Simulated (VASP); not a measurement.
```cif
data_structure
_symmetry_space_group_name_H-M 'P 1'
_symmetry_Int_Tables_number 1
_cell_length_a 3.7770
_cell_length_b 3.7770
_cell_length_c 6.4980
_cell_angle_alpha 90.000
_cell_angle_beta 90.000
_cell_angle_gamma 120.000
_cell_volume 80.28
loop_
_atom_site_label
_atom_site_type_symbol
_atom_site_fract_x
_atom_site_fract_y
_atom_site_fract_z
_atom_site_occupancy
Te1 Te 0.33333 0.66667 0.73720 1
Te2 Te 0.66667 0.33333 0.26280 1
Ti1 Ti 0.00000 0.00000 0.00000 1
```

Space group P-3m1.

All numbers below come from Kohn-Sham DFT of a periodic cell, PBE, VASP PAW PBE potentials, recommended (VASP).

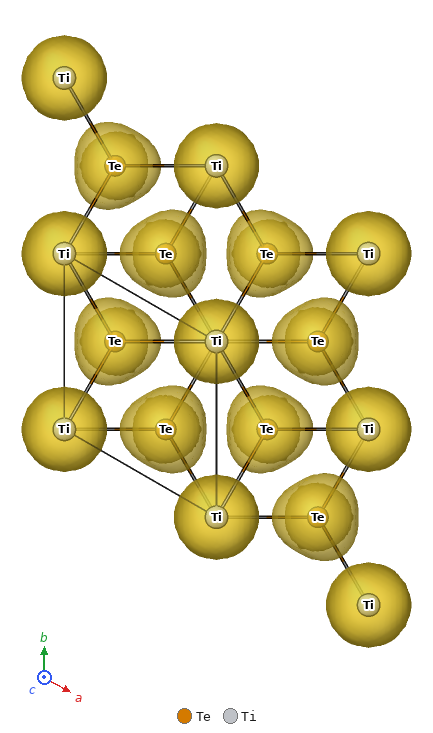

TiTe2. Isosurface of the valence charge density (pseudo) at 0.5 e/Å³ (yellow), seen along the c axis. Sticks mark near contacts.

### How is the density connected at this value?

At this value the density breaks into separate islands; it holds about 45 % of the electrons treated as valence. It bridges none of the near contacts. It is pinched off along the shortest Ti–Te (2.77 Å) contacts. On the grid the lowest density along these lines, outside the cores, is 0.33 e/Å³ (Ti–Te, 2.77 Å).

The PBE single point behind this (3 atoms in its input) took 58 s of wall time on one MPI rank of Intel Xeon Platinum 8488C (Sapphire Rapids). Command: `mpirun -np 1 vasp_std > vasp.out`. The host was shared, so the time is rough.
